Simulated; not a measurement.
Start from this file.

```yaml
crystal:
  lattice:
    - [4.23758, 0.00000, 0.00000]
    - [0.00000, 5.20046, 0.00000]
    - [0.00000, 0.00000, 4.53874]
  atoms:
    - { symbol: Al, position: [0.00000, 0.00000, 0.66557] }
    - { symbol: Al, position: [0.50000, 0.50000, 0.33443] }
    - { symbol: Cu, position: [0.00000, 0.50000, 0.66674] }
    - { symbol: Cu, position: [0.50000, 0.00000, 0.33326] }
    - { symbol: Cu, position: [0.00000, 0.25096, 0.16475] }
    - { symbol: Cu, position: [0.00000, 0.74904, 0.16475] }
    - { symbol: Cu, position: [0.50000, 0.24904, 0.83525] }
    - { symbol: Cu, position: [0.50000, 0.75096, 0.83525] }
```

What does this file describe?

Chemical formula AlCu3. It takes space group Pmmn (No. 59) on a primitive orthorhombic lattice. The cell comprises 2 formula units: 2 Al, 6 Cu. Each Al atom is coordinated by twelve Cu in an anticuboctahedral arrangement at 2.60 to 2.62 Å. The coordination shell of Cu holds eight Cu and four Al in an anticuboctahedral arrangement (2.59 to 2.62 Å to Cu, 2.60 to 2.62 Å to Al). The bonds build a three-dimensional framework.

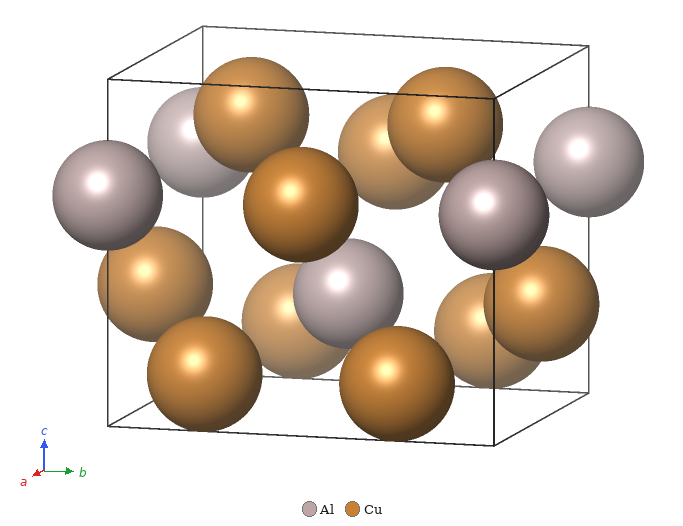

We look at a spheres-only model of the crystal slightly off an axis. One conventional unit cell is framed, with atoms on its boundary repeated. Colours: aluminium light grey, copper orange.

The initial geometry was a structure listed in the Materials Project. The structure drawn was relaxed with DFT PBE, scalar-relativistic, plane waves, PAW.

A run of the PBE cell relaxation behind this (8 atoms in its input) needed 3.1 min of wall time on 2 threads of Intel Xeon at 2.7 GHz, with a peak memory of 0.91 GiB. Command: `dft run input.yaml --threads 2 --pin off --max-ram 5120MiB --backend cpu --events-out ev --progress --plain --runs-dir out`. The host was shared, and the program was a development build.
